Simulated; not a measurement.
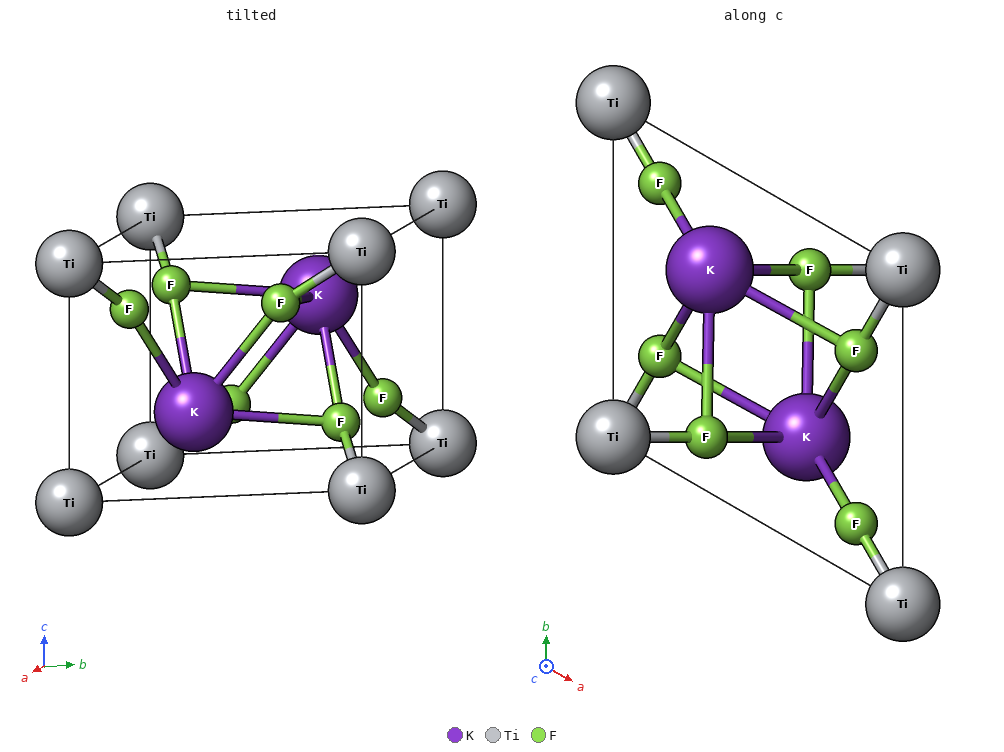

This ball-and-stick model is shown slightly off an axis and along the c axis. The conventional unit cell is drawn as a box.

K2TiF6, space group P-3m1 (No. 164), a = 5.64 Å, b = 5.64 Å, c = 4.52 Å, α = 90.00°, β = 90.00°, γ = 120.00°.

Level of theory and settings: DFT PBE+U, scalar-relativistic, plane waves, PAW, a cutoff energy of 420 eV, Brillouin-zone sampling on a 6×6×6 mesh, Gaussian smearing of 0.02 eV, U_eff = 4.00 eV on Ti d, no spin polarisation.

Question: Is the electronic structure metallic or gapped?

Answer: An insulator at this level, with a gap of 5.16 eV on the k-mesh (the true edges may lie between mesh points, so the gap can be somewhat smaller).

Source of the structure: a structure based on an entry of the Crystallography Open Database. It was relaxed at fixed volume with the program, DFT PBE+U, scalar-relativistic, plane waves, PAW.

At this level of theory the cell isn't at rest (compressed, at 5 GPa), so its distances can differ from those at equilibrium, the more so the softer the solid.

The PBE+U fixed-volume relaxation behind this (9 atoms in its input) took 33 s of wall time on 2 threads of Arm Neoverse V1, with a peak memory of 0.59 GiB. Command: `dft run input.yaml --threads 2 --pin off --max-ram 5120MiB --backend cpu --events-out ev --progress --plain --runs-dir out`. The host was shared with other jobs. The program was a development build.
